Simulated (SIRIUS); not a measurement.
**A series of single points on BN**

System: BN (4 atoms in the cell).
Method: Kohn-Sham DFT of a periodic cell, PBEsol, dojo-sr-pbesol-0.4.1-standard, no spin polarisation (SIRIUS 7.10.0).

The 7 runs differ only in the geometry, by an even scaling of the cell at fixed fractional positions. The structure derives from an entry of the Crystallography Open Database.

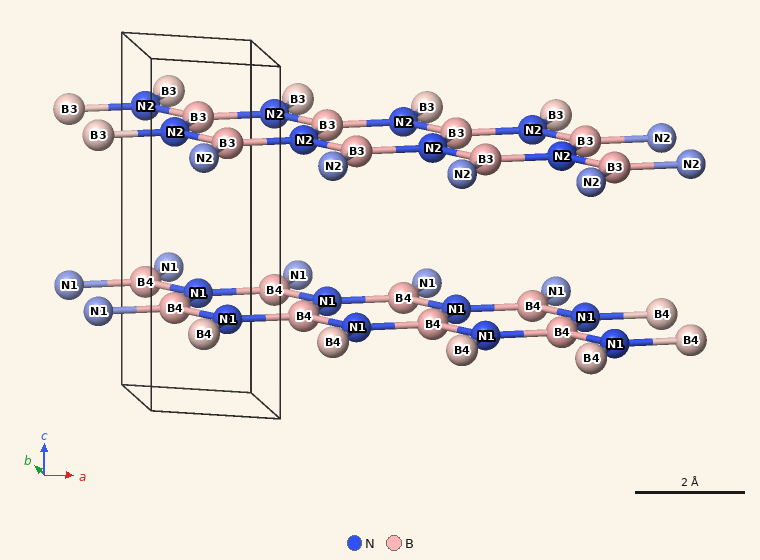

Figure 1. The structure of run 4 (ball-and-stick view of the cell of the calculation, repeated 4 × 2 × 1, seen slightly off an axis; neighbours outside the cell are drawn fainter; atoms are numbered from 1 in the order of the input). An atom can appear more than once, as a periodic image.

**Input of run 4**
```
{
  "control": {
    "processing_unit": "cpu",
    "verbosity": 2,
    "num_bands_to_print": 15,
    "print_forces": true,
    "print_stress": true
  },
  "parameters": {
    "electronic_structure_method": "pseudopotential",
    "xc_functionals": ["XC_GGA_X_PBE_SOL", "XC_GGA_C_PBE_SOL"],
    "gk_cutoff": 9.2,
    "pw_cutoff": 18.4,
    "ngridk": [12, 12, 4],
    "shiftk": [0, 0, 0],
    "smearing": "fermi_dirac",
    "smearing_width": 0.0018374661,
    "num_bands": 15,
    "num_mag_dims": 0,
    "num_dft_iter": 100,
    "energy_tol": 1e-08,
    "density_tol": 1e-06
  },
  "iterative_solver": {
    "type": "davidson",
    "min_tolerance": 1e-09,
    "tolerance_scale": [0.1, 0.25]
  },
  "mixer": {
    "type": "anderson",
    "beta": 0.7,
    "max_history": 8
  },
  "settings": {
    "tol_ne": 1e-10,
    "pseudo_grid_cutoff": 6.5
  },
  "unit_cell": {
    "lattice_vectors": [
      [4.720989393585, 0.0, 0.0],
      [-2.360494696793, 4.088496745935, 0.0],
      [0.0, 0.0, 12.539655645179]
    ],
    "atom_coordinate_units": "lattice",
    "atom_types": ["N", "B"],
    "atom_files": {
      "N": "N.json",
      "B": "B.json"
    },
    "atoms": {
      "N": [
        [0.6666666667, 0.3333333333, 0.25],
        [0.3333333333, 0.6666666667, 0.75]
      ],
      "B": [
        [0.6666666667, 0.3333333333, 0.75],
        [0.3333333333, 0.6666666667, 0.25]
      ]
    }
  }
}
```

Command:
```bash
upf_to_json N.upf
upf_to_json B.upf
OMP_NUM_THREADS=1 sirius.scf --input=sirius.json --output=out.json --task=0
```

Lattice vectors (Å) and fractional positions of run 4:
```
   2.498240    0.000000    0.000000
  -1.249120    2.163539    0.000000
   0.000000    0.000000    6.635700
N   0.666667  0.333333  0.250000
N   0.333333  0.666667  0.750000
B   0.666667  0.333333  0.750000
B   0.333333  0.666667  0.250000
```

Run 2 differs from it as follows:
```diff
-      [4.720989393585, 0.0, 0.0],
-      [-2.360494696793, 4.088496745935, 0.0],
-      [0.0, 0.0, 12.539655645179]
+      [4.657184418041, 0.0, 0.0],
+      [-2.328592209021, 4.033240016247, 0.0],
+      [0.0, 0.0, 12.370180064122]
```

**Results, with one run withheld**

| run | volume per atom (Å³) | free energy per atom, from the lowest run given (meV) | pressure (GPa) | gap on the mesh (eV) |
| --- | --- | --- | --- | --- |
| 1 | 8.429 | 36.51 | 19.87 | 4.27 |
| 2 | 8.608 | ? | ? | ? |
| 3 | 8.787 | 5.92 | 7.82 | 4.23 |
| 4 | 8.967 | 0.15 | 2.56 | 4.21 |
| 5 | 9.146 | 0.00 | −2.23 | 4.19 |
| 6 | 9.325 | 4.98 | −6.61 | 4.16 |
| 7 | 9.505 | 14.65 | −10.61 | 4.14 |

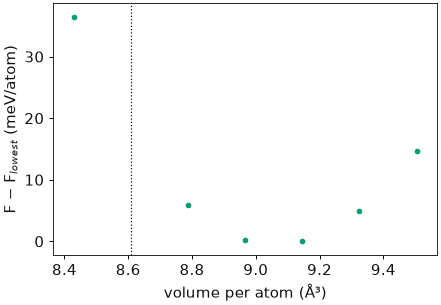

Figure 2. Free energy per atom of the runs given; the dotted line marks run 2.

What should run 2 give?

A cubic polynomial in V^(−2/3) (the Birch–Murnaghan form), fitted to the 6 runs given, misses them by at most 0.01 meV per atom. With x = V^(−2/3) − 0.23087 Å⁻², it reads F = −0.41795 + 449.75 x + 2.8961e+05 x² − 1.7513e+05 x³ (meV per atom). At run 2 it gives 17.84 meV per atom, and the run itself gives 17.84. The slope of the fit gives a pressure −dF/dV of 13.59 GPa there, and the run prints 13.57 GPa. The fit has its minimum at 9.060 Å³ per atom, where V d²F/dV² gives 241 GPa. Cell shape and fractional positions are held, so this is the stiffness under even scaling; the relaxed bulk modulus wasn't computed and can be far lower in a crystal of layers, chains or molecules like this one. The gap on the mesh goes, without turning, from 4.27 eV in run 1 to 4.14 eV in run 7; run 2 has 4.25 eV. These are gaps of this functional on this mesh, which can miss the band edges; they aren't the measured gap.

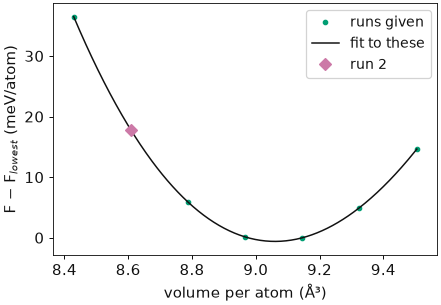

Figure 3. The fit and the withheld run.

**Some lines of the output (run 2)**
```
[...]
[find] band gap (eV)                  :       4.25129916
[find] Efermi                         :       0.29832417
[find] Total energy                   :     -26.73661086 (Ha),     -53.47322173 (Ry)
[find] Free energy (E-TS)             :     -26.73661086 (Ha),     -53.47322173 (Ry)
[find] band gap (eV)                  :       4.25156599
[find] Efermi                         :       0.29832252
[find] Total energy                   :     -26.73661087 (Ha),     -53.47322174 (Ry)
[find] Free energy (E-TS)             :     -26.73661087 (Ha),     -53.47322174 (Ry)
[find] band gap (eV)                  :       4.25120850
[find] Efermi                         :       0.29832384
[find] Total energy                   :     -26.73661087 (Ha),     -53.47322175 (Ry)
[find] Free energy (E-TS)             :     -26.73661087 (Ha),     -53.47322175 (Ry)
[find] band gap (eV)                  :       4.25138399
[find] Efermi                         :       0.29832292
```

Run times: 7 timed runs behind this (PBEsol single point; inputs of 4 atoms) took 43 to 59 s of wall time each (median 48 s), on one thread of Arm Neoverse V2. The hosts were shared, so the times are rough.
